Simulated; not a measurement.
**Zn16BSe16: geometry relaxation (part 4 of 4)**

Continued. System: Zn16BSe16 (defect cell, 33 atoms in the cell). Method: DFT PBE, scalar-relativistic, plane waves, PAW; cutoff 420 eV, 2×2×2 k-mesh, Gaussian smearing of 0.01 eV, collinear spins. The structure derives from a Materials Project entry. The run did not end well. It belongs to a series of runs on one base structure; here: B interstitial, charge +0, atoms relaxed at the host's cell.

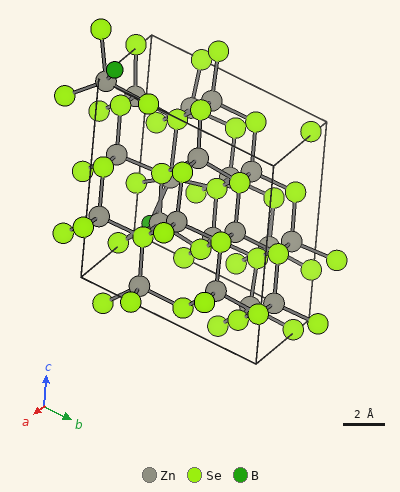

*The geometry at step 10 of the log (ball-and-stick view of the cell of the calculation, seen slightly off an axis; bonded neighbours outside the cell are drawn too).*

Trajectory as extended XYZ, continued:
```
33
Lattice="5.7318 5.7318 -5.7318 -5.7318 5.7318 5.7318 5.7318 -5.7318 5.7318" Properties=species:S:1:pos:R:3:forces:R:3 step=6 energy=-140783.15775
Zn   -0.0286    5.7441    0.0047    0.0204  -0.0218   0.0101
Zn    0.0132    2.7698    2.7660   -0.0002  -0.0399  -0.0363
Zn   -0.0279   -0.0020    5.7428    0.0276   0.0256  -0.0206
Zn    2.8653    2.8651    5.7502   -0.0479  -0.0575   0.0014
Zn    5.8282    2.9119    2.9192    0.0805   0.0069  -0.0013
Zn   -2.7807    5.7190    2.8734    0.0136  -0.0159  -0.0155
Zn   -2.7854    2.8663    5.7278    0.0146  -0.0159  -0.0213
Zn    5.8195   -0.0319   -0.0249    0.0059  -0.0178  -0.0255
Zn    2.8702    5.7473    2.8708   -0.0476   0.0118  -0.0530
Zn    5.6913   -2.8212    2.8936   -0.0562   0.0268  -0.0156
Zn   -0.1347    0.0222    0.0422   -0.4326  -0.0472  -0.0256
Zn    2.8665    2.7429    0.1460   -0.0151   0.0223   0.1183
Zn    5.6919    2.8873   -2.8144   -0.0407  -0.0131   0.0113
Zn    2.8564    0.1281    2.7590    0.0068   0.1266  -0.0321
Zn    2.7871   -2.7753    5.7078   -0.0050  -0.0014  -0.0310
Zn    2.7940    5.7014   -2.7730   -0.0212  -0.0200   0.0000
Se    4.3141    1.4591    7.1727   -0.0041   0.0114   0.0068
Se   -1.3621    4.2759    4.2829   -0.0335   0.0221   0.0258
Se   -1.4138    1.4353    7.1927   -0.0048   0.0046   0.0185
Se    1.4408    4.2686    7.1927    0.0163  -0.0059   0.0153
Se    4.2828    4.2939    4.2998    0.0779   0.0815   0.0850
Se    1.4665    1.4321    9.9704    0.0567  -0.0575   0.0248
Se    1.4679   -1.5001    1.4382    0.0519   0.0320  -0.0476
Se    4.5371    1.4422    1.4537   -0.0997   0.0123   0.0582
Se    7.1727    1.4551   -1.4575    0.0106   0.0069   0.0037
Se    4.2537   -1.3697    4.2800    0.0138  -0.0312   0.0038
Se   -1.6983    1.4768    1.4780    0.2388  -0.0321  -0.0167
Se    1.4214    4.3336    1.4340    0.0202  -0.0298   0.0076
Se    4.2539    4.2734   -1.3652    0.0006  -0.0235  -0.0106
Se    1.4180    1.4323    4.3280    0.0222   0.0057  -0.0120
Se    1.4373   -1.3533    7.1902   -0.0141  -0.0155   0.0194
Se    1.4390    7.1836   -1.3520   -0.0048   0.0157  -0.0070
B     1.3691    1.0954    1.0473    0.1492   0.0338  -0.0382
33
Lattice="5.7318 5.7318 -5.7318 -5.7318 5.7318 5.7318 5.7318 -5.7318 5.7318" Properties=species:S:1:pos:R:3:forces:R:3 step=7 energy=-140783.22142
Zn   -0.0220    5.7280    0.0111   -0.0015  -0.0120  -0.0012
Zn    0.0156    2.7649    2.7623    0.0278   0.0068   0.0155
Zn   -0.0230    0.0039    5.7300    0.0063   0.0163  -0.0095
Zn    2.8478    2.8467    5.7537   -0.0391  -0.0492   0.0146
Zn    5.8707    2.9317    2.9390    0.0780   0.0446   0.0437
Zn   -2.7583    5.7180    2.8750   -0.0103   0.0115  -0.0192
Zn   -2.7640    2.8704    5.7267   -0.0276  -0.0080   0.0275
Zn    5.8352   -0.0230   -0.0137    0.0043  -0.0205  -0.0232
Zn    2.8490    5.7516    2.8534   -0.0384   0.0236  -0.0419
Zn    5.6826   -2.8260    2.9164   -0.0413  -0.0008  -0.0063
Zn   -0.2931    0.0235    0.0572   -0.1541   0.0679   0.1228
Zn    2.8804    2.7102    0.2011   -0.0517   0.0190   0.0817
Zn    5.6860    2.9101   -2.8207   -0.0006   0.0011  -0.0308
Zn    2.8560    0.1771    2.7282   -0.0244   0.0748  -0.0794
Zn    2.7876   -2.7657    5.7064   -0.0225   0.0187  -0.0617
Zn    2.7910    5.6980   -2.7572   -0.0428  -0.0567   0.0265
Se    4.3235    1.4622    7.1701    0.0028   0.0093   0.0004
Se   -1.3513    4.2889    4.2958    0.0269  -0.0146  -0.0120
Se   -1.4074    1.4337    7.1978    0.0073  -0.0077   0.0089
Se    1.4407    4.2553    7.2099    0.0259   0.0301  -0.0006
Se    4.2500    4.2844    4.2900    0.0548   0.0245   0.0212
Se    1.4807    1.4033    9.9943    0.0567  -0.0597  -0.0265
Se    1.4788   -1.4690    1.4056    0.0344   0.0017  -0.0421
Se    4.5869    1.4662    1.4855   -0.1591  -0.0568   0.0115
Se    7.1702    1.4707   -1.4672    0.0283  -0.0095   0.0375
Se    4.2468   -1.3593    4.2747    0.0195  -0.0315   0.0250
Se   -1.7169    1.5023    1.5114    0.1516  -0.0597  -0.0504
Se    1.4220    4.3130    1.4371    0.0216   0.0291  -0.0171
Se    4.2501    4.2648   -1.3532   -0.0095   0.0018  -0.0038
Se    1.4184    1.4342    4.3110    0.0060  -0.0104   0.0323
Se    1.4471   -1.3341    7.1893    0.0000  -0.0342   0.0296
Se    1.4481    7.1838   -1.3290    0.0037   0.0139  -0.0340
B     1.3971    0.9893    0.8851    0.0671   0.0368  -0.0390
33
Lattice="5.7318 5.7318 -5.7318 -5.7318 5.7318 5.7318 5.7318 -5.7318 5.7318" Properties=species:S:1:pos:R:3:forces:R:3 step=8 energy=-140783.24557
Zn   -0.0244    5.7223   -0.0027   -0.0345   0.0184  -0.0332
Zn    0.0513    2.7674    2.7649   -0.0151   0.0382   0.0352
Zn   -0.0207   -0.0097    5.7277   -0.0266  -0.0201   0.0174
Zn    2.8333    2.8340    5.7637    0.0292   0.0200   0.0008
Zn    5.8895    2.9491    2.9606   -0.0054   0.0328   0.0394
Zn   -2.7242    5.7047    2.8606    0.0037   0.0152  -0.0237
Zn   -2.7443    2.8621    5.7228   -0.0205  -0.0210   0.0294
Zn    5.8290   -0.0154    0.0000   -0.0236   0.0073  -0.0003
Zn    2.8352    5.7665    2.8481    0.0230   0.0061   0.0249
Zn    5.6755   -2.8357    2.9326   -0.0297  -0.0051  -0.0114
Zn   -0.4212    0.0556    0.1188    0.1688   0.1181   0.1686
Zn    2.8592    2.6943    0.2528   -0.0481   0.0289   0.0317
Zn    5.6919    2.9284   -2.8327    0.0220  -0.0102  -0.0286
Zn    2.8152    0.2180    2.6927   -0.0230   0.0166  -0.1115
Zn    2.7912   -2.7572    5.6990   -0.0010   0.0125  -0.0481
Zn    2.7850    5.6824   -2.7387   -0.0181  -0.0444   0.0226
Se    4.3391    1.4682    7.1627   -0.0133  -0.0129  -0.0047
Se   -1.3311    4.2837    4.2980    0.0381   0.0049  -0.0049
Se   -1.3965    1.4252    7.2010   -0.0037  -0.0021  -0.0014
Se    1.4361    4.2517    7.2209    0.0151   0.0175   0.0143
Se    4.2385    4.3005    4.3082   -0.0169  -0.0644  -0.0771
Se    1.5136    1.3652    9.9904    0.0560  -0.0494  -0.0528
Se    1.4931   -1.4541    1.3568    0.0130   0.0185  -0.0044
Se    4.5815    1.4833    1.5116    0.0446  -0.0470   0.0309
Se    7.1662    1.4792   -1.4608    0.0127   0.0099   0.0195
Se    4.2376   -1.3527    4.2597    0.0259  -0.0377   0.0582
Se   -1.7277    1.5327    1.5575    0.0544  -0.0113  -0.0131
Se    1.4205    4.3334    1.4360    0.0234  -0.0634  -0.0139
Se    4.2477    4.2484   -1.3455   -0.0087   0.0277   0.0040
Se    1.4166    1.4280    4.3231    0.0062  -0.0123  -0.0429
Se    1.4571   -1.3371    7.1960   -0.0048  -0.0025  -0.0189
Se    1.4547    7.1866   -1.3256    0.0008  -0.0264  -0.0069
B     1.4576    0.9002    0.7166   -0.2437   0.0376   0.0008
33
Lattice="5.7318 5.7318 -5.7318 -5.7318 5.7318 5.7318 5.7318 -5.7318 5.7318" Properties=species:S:1:pos:R:3:forces:R:3 step=9 energy=-140783.27109
Zn   -0.0248    5.7063   -0.0142   -0.0310  -0.0660  -0.0428
Zn    0.0295    2.8313    2.8313    0.0079  -0.0310   0.0523
Zn   -0.0205   -0.0252    5.7156    0.0218   0.0262  -0.0566
Zn    2.8563    2.8402    5.7363   -0.0346  -0.0241  -0.0538
Zn    5.9160    2.9709    2.9911   -0.0053  -0.0285   0.0010
Zn   -2.7012    5.6841    2.8216   -0.0066   0.0070   0.0357
Zn   -2.7647    2.8341    5.7337   -0.0225  -0.0129  -0.0274
Zn    5.8191   -0.0014    0.0182    0.0509   0.0183   0.0086
Zn    2.8618    5.7648    2.8771   -0.0192   0.0025   0.0075
Zn    5.6735   -2.8545    2.8984    0.0050   0.0372   0.1265
Zn   -0.4453   -0.0064    0.2926    0.1584   0.0528  -0.1284
Zn    2.8551    2.7323    0.2814    0.1198  -0.0183  -0.0919
Zn    5.7107    2.8943   -2.8535    0.0451  -0.0045   0.0343
Zn    2.7293    0.2789    2.5506   -0.0201   0.0229   0.0302
Zn    2.8095   -2.7783    5.6911    0.0946   0.0103  -0.0468
Zn    2.7816    5.6315   -2.7267    0.0231   0.0360  -0.0136
Se    4.3443    1.4569    7.1358    0.0019   0.0005   0.0475
Se   -1.3469    4.3009    4.3351   -0.0430   0.0015  -0.0093
Se   -1.3977    1.4032    7.1874    0.0099   0.0208  -0.0056
Se    1.4452    4.2428    7.2030   -0.0164   0.0059  -0.0281
Se    4.2759    4.3142    4.3177   -0.0124   0.0358   0.1236
Se    1.5556    1.3847    9.9365   -0.0692   0.0400   0.3143
Se    1.4648   -1.4818    1.3506   -0.0713  -0.1490   0.1325
Se    4.5966    1.5042    1.5300   -0.0547  -0.0427  -0.0294
Se    7.1753    1.4686   -1.4482   -0.0243  -0.0486   0.0099
Se    4.2628   -1.3939    4.2697   -0.0818   0.0906  -0.1299
Se   -1.7364    1.5583    1.6285   -0.0167  -0.0972  -0.0051
Se    1.4236    4.3433    1.4667   -0.0270   0.0334   0.0063
Se    4.2664    4.2250   -1.3568   -0.0341  -0.0180   0.0595
Se    1.4242    1.4222    4.3010   -0.0111   0.0040   0.0362
Se    1.4654   -1.3515    7.1728   -0.0031   0.0106   0.0776
Se    1.4611    7.1541   -1.3334   -0.0192   0.0477   0.0322
B     1.3600    1.0549    0.6358    0.0853   0.0367  -0.4672
33
Lattice="5.7318 5.7318 -5.7318 -5.7318 5.7318 5.7318 5.7318 -5.7318 5.7318" Properties=species:S:1:pos:R:3:forces:R:3 step=10 energy=-140783.36049
Zn   -0.0482    5.6798   -0.0338    0.0012  -0.0774   0.0148
Zn    0.0155    2.8671    2.8818   -0.0059  -0.0550   0.0021
Zn   -0.0142   -0.0311    5.7111    0.0520   0.0465  -0.0033
Zn    2.8628    2.8334    5.7194   -0.0271  -0.0188  -0.0249
Zn    5.9274    2.9792    3.0167   -0.0299  -0.0452  -0.0403
Zn   -2.6910    5.6768    2.8153    0.0546  -0.0843  -0.0383
Zn   -2.7851    2.8056    5.7453   -0.0322   0.0148  -0.0076
Zn    5.8180    0.0023    0.0356    0.0732   0.0113   0.0228
Zn    2.8775    5.7590    2.8972   -0.0173  -0.0179  -0.0290
Zn    5.6637   -2.8491    2.9076   -0.0174   0.0714   0.0382
Zn   -0.4335   -0.0225    0.3687    0.2902   0.0083  -0.0948
Zn    2.8837    2.7700    0.2924    0.2265   0.0379   0.0077
Zn    5.7202    2.8566   -2.8384    0.0695  -0.0129   0.0230
Zn    2.6429    0.3339    2.4368   -0.1335   0.0810  -0.0939
Zn    2.8445   -2.7833    5.6756    0.1008  -0.0130   0.0569
Zn    2.7814    5.6043   -2.7151    0.0131   0.1220  -0.0664
Se    4.3453    1.4447    7.1309   -0.0199  -0.0042   0.0672
Se   -1.3665    4.3099    4.3688   -0.0792   0.0059  -0.0121
Se   -1.3915    1.3966    7.1908    0.0275  -0.0177  -0.0022
Se    1.4501    4.2336    7.1990   -0.0229  -0.0399  -0.0024
Se    4.2981    4.3239    4.3425   -0.0297   0.0480   0.0945
Se    1.5904    1.4137    9.9239   -0.1285   0.1906  -0.2103
Se    1.4340   -1.5318    1.3679   -0.1135  -0.1251   0.1893
Se    4.6039    1.5090    1.5432   -0.0989  -0.0135  -0.0104
Se    7.1899    1.4507   -1.4261   -0.0626  -0.0556   0.0145
Se    4.2367   -1.3792    4.2321   -0.0057   0.0115  -0.0253
Se   -1.7223    1.5552    1.6615   -0.0986  -0.0353   0.0130
Se    1.4217    4.3456    1.4811   -0.0811   0.0691   0.0161
Se    4.2791    4.2173   -1.3534   -0.0512  -0.0656   0.0697
Se    1.4243    1.4174    4.2884   -0.0012   0.0140   0.0269
Se    1.4763   -1.3638    7.1712   -0.0060   0.0187   0.0950
Se    1.4524    7.1306   -1.3292    0.0200   0.0428   0.0160
B     1.3389    1.1538    0.4680    0.1336  -0.1124  -0.1063
33
Lattice="5.7318 5.7318 -5.7318 -5.7318 5.7318 5.7318 5.7318 -5.7318 5.7318" Properties=species:S:1:pos:R:3:forces:R:3 step=11 energy=-140783.50926
Zn   -0.0643    5.6545   -0.0387    0.0162  -0.0227   0.0145
Zn   -0.0129    2.8826    2.9200   -0.0447  -0.0379  -0.0123
Zn    0.0044   -0.0308    5.7135    0.0316  -0.0018   0.0128
Zn    2.8709    2.8250    5.7077    0.0324   0.0198   0.0083
Zn    5.9091    2.9707    3.0318   -0.0695  -0.0329   0.0052
Zn   -2.6663    5.6418    2.7897    0.0198  -0.1099  -0.0003
Zn   -2.8185    2.7900    5.7716   -0.0046   0.0209   0.0035
Zn    5.8221   -0.0046    0.0613    0.0495  -0.0372   0.0130
Zn    2.8864    5.7481    2.9087   -0.0015  -0.0188  -0.0104
Zn    5.6337   -2.8154    2.8946   -0.0372   0.0455  -0.0060
Zn   -0.3308   -0.0405    0.4031    0.2807   0.1285  -0.0534
Zn    2.9476    2.8344    0.2929    0.0638   0.0179   0.0221
Zn    5.7273    2.8027   -2.7944   -0.0524  -0.0820   0.1375
Zn    2.5211    0.3985    2.3193   -0.1796   0.0869  -0.1643
Zn    2.8829   -2.7975    5.6870    0.0349  -0.0128   0.0569
Zn    2.7810    5.6069   -2.7195   -0.0091   0.0883  -0.0364
Se    4.3453    1.4334    7.1405    0.0012  -0.0233  -0.0197
Se   -1.3960    4.3105    4.4021   -0.0673   0.0188   0.0284
Se   -1.3865    1.3859    7.1905   -0.0356   0.0082   0.0083
Se    1.4590    4.2191    7.1977   -0.0530   0.0338  -0.0137
Se    4.3146    4.3442    4.3774   -0.0104  -0.0345  -0.0197
Se    1.6354    1.4951    9.8198   -0.1623   0.2469  -0.1170
Se    1.3815   -1.6092    1.4399    0.0790   0.1058   0.0833
Se    4.5826    1.4968    1.5525   -0.0429  -0.0227   0.0730
Se    7.2001    1.4182   -1.3901   -0.0286   0.0001   0.0178
Se    4.2137   -1.3692    4.2202   -0.0035  -0.0267   0.0550
Se   -1.7017    1.5287    1.6686    0.0704  -0.0410  -0.0314
Se    1.4035    4.3488    1.4994   -0.0296  -0.0194   0.0203
Se    4.2817    4.2156   -1.3448    0.0288   0.0249   0.0251
Se    1.4202    1.4233    4.2837    0.0193  -0.0197  -0.0427
Se    1.4751   -1.3835    7.1880   -0.0083  -0.0252  -0.0184
Se    1.4443    7.1206   -1.3222   -0.0070  -0.0068  -0.0125
B     1.3597    1.2647    0.3051    0.1193  -0.2712  -0.0267
33
Lattice="5.7318 5.7318 -5.7318 -5.7318 5.7318 5.7318 5.7318 -5.7318 5.7318" Properties=species:S:1:pos:R:3:forces:R:3 step=12 energy=-140783.64120
Zn   -0.0585    5.6242   -0.0266    0.0191  -0.0242   0.0101
Zn   -0.0470    2.8853    2.9597   -0.0569   0.0433   0.0460
Zn    0.0267   -0.0120    5.7303    0.0030  -0.0093   0.0169
Zn    2.8797    2.8279    5.7175    0.0432   0.0205   0.0298
Zn    5.8862    2.9506    3.0459   -0.0649  -0.0052   0.0210
Zn   -2.6691    5.5918    2.7705   -0.0617  -0.0382   0.0022
Zn   -2.8596    2.7895    5.7954   -0.0538   0.0346   0.0562
Zn    5.8219   -0.0118    0.0801   -0.0330   0.0030   0.0010
Zn    2.8760    5.7310    2.9175   -0.0253  -0.0269  -0.0012
Zn    5.5782   -2.7654    2.8727   -0.1105   0.0248  -0.0287
Zn   -0.2106   -0.0421    0.3601    0.2620   0.0122  -0.0179
Zn    3.0168    2.8801    0.2879   -0.0895  -0.0401   0.0932
Zn    5.7103    2.7549   -2.7350   -0.1048  -0.0196   0.0582
Zn    2.4041    0.4911    2.2157   -0.1304   0.0650  -0.2648
Zn    2.9179   -2.8322    5.7225    0.0053  -0.0074   0.0169
Zn    2.7883    5.6388   -2.7396   -0.0002   0.0184   0.0041
Se    4.3410    1.4052    7.1489    0.0458   0.0581   0.0066
Se   -1.4405    4.3176    4.4409    0.0303  -0.0358  -0.0475
Se   -1.4124    1.3828    7.1952    0.0466   0.0064   0.0061
Se    1.4504    4.2298    7.2001    0.0289  -0.0124  -0.0106
Se    4.3207    4.3413    4.3858    0.0404   0.0143   0.0112
Se    1.6577    1.5959    9.7097    0.0316   0.1947  -0.3985
Se    1.3684   -1.6346    1.5270    0.0659   0.0674  -0.0578
Se    4.5659    1.4778    1.5816   -0.0242  -0.0436   0.0221
Se    7.2030    1.3973   -1.3546    0.0250  -0.0177  -0.0023
Se    4.1875   -1.3682    4.2509    0.0199  -0.0197   0.0479
Se   -1.6208    1.4804    1.6451   -0.0209   0.0204  -0.0056
Se    1.3902    4.3175    1.5222    0.0451   0.0235   0.0048
Se    4.2921    4.2499   -1.3313    0.0282   0.0025  -0.0747
Se    1.4252    1.4343    4.2798    0.0046  -0.0090   0.0016
Se    1.4612   -1.4223    7.1885    0.0219  -0.0069   0.0091
Se    1.4342    7.1089   -1.3174    0.0287   0.0071  -0.0019
B     1.4410    1.2940    0.1300   -0.0195  -0.2998   0.4468
33
Lattice="5.7318 5.7318 -5.7318 -5.7318 5.7318 5.7318 5.7318 -5.7318 5.7318" Properties=species:S:1:pos:R:3:forces:R:3 step=13 energy=-140783.71889
Zn   -0.0166    5.6197   -0.0063   -0.0175  -0.0289  -0.0089
Zn   -0.0911    2.9126    3.0002    0.0540  -0.0398  -0.0153
Zn    0.0639   -0.0121    5.7164   -0.0093  -0.0189  -0.0066
Zn    2.8952    2.8214    5.7212    0.0028   0.0234   0.0015
Zn    5.8502    2.9167    3.0480    0.0163   0.0060   0.0012
Zn   -2.7275    5.6157    2.7655    0.0205  -0.0619  -0.0130
Zn   -2.8654    2.7836    5.8254   -0.0214   0.0022  -0.0131
Zn    5.7958   -0.0176    0.0751    0.0258  -0.0074   0.0079
Zn    2.8951    5.7358    2.9405   -0.0127   0.0048   0.0085
Zn    5.5213   -2.7356    2.8545   -0.0147   0.0713  -0.0037
Zn   -0.1185   -0.0880    0.3120   -0.0038  -0.1067   0.1349
Zn    2.9961    2.9112    0.2967    0.0515  -0.0303   0.0951
Zn    5.6700    2.7344   -2.6916    0.0201   0.0121  -0.0020
Zn    2.2907    0.5559    2.0879   -0.0639   0.0640  -0.1263
Zn    2.9355   -2.8619    5.7596   -0.0005   0.0146  -0.0165
Zn    2.7970    5.6485   -2.7640    0.0089  -0.0013  -0.0088
Se    4.3501    1.4018    7.1542   -0.0130  -0.0198   0.0144
Se   -1.4843    4.3298    4.4392   -0.0091   0.0214   0.0078
Se   -1.3921    1.3701    7.1942    0.0011  -0.0159  -0.0052
Se    1.4476    4.2284    7.1898   -0.0328   0.0192  -0.0212
Se    4.3456    4.3374    4.3963   -0.0686  -0.0289  -0.0458
Se    1.7082    1.7176    9.6734    0.0068   0.0648  -0.0671
Se    1.3881   -1.6797    1.5763   -0.0320   0.0984  -0.0055
Se    4.5322    1.4533    1.5864   -0.0235   0.0142  -0.0366
Se    7.2056    1.3899   -1.3353    0.0080  -0.0029  -0.0076
Se    4.1990   -1.3760    4.3127   -0.0103   0.0193  -0.0268
Se   -1.5609    1.4465    1.6233    0.0406  -0.0216  -0.0105
Se    1.4024    4.3279    1.5653    0.0052  -0.0429  -0.0043
Se    4.2922    4.2680   -1.3298    0.0123   0.0244   0.0199
Se    1.4362    1.4417    4.2533   -0.0034   0.0070   0.0079
Se    1.4480   -1.4479    7.1970    0.0081  -0.0074   0.0059
Se    1.4509    7.1061   -1.3222    0.0039   0.0035  -0.0137
B     1.4659    1.2540    0.0618    0.0506  -0.0357   0.1531
```

What the run reported:

```csv
quantity,value
outcome,stopped at the time limit
wall time,36 min (CPU time 2.3 h)
peak memory,4.3 GiB
```

Diagnosis:

The run was cut off by its time limit, so the output is incomplete.

Hardware used: 4 threads of Arm Neoverse V1. The machine was shared with other jobs. The program was a development build.
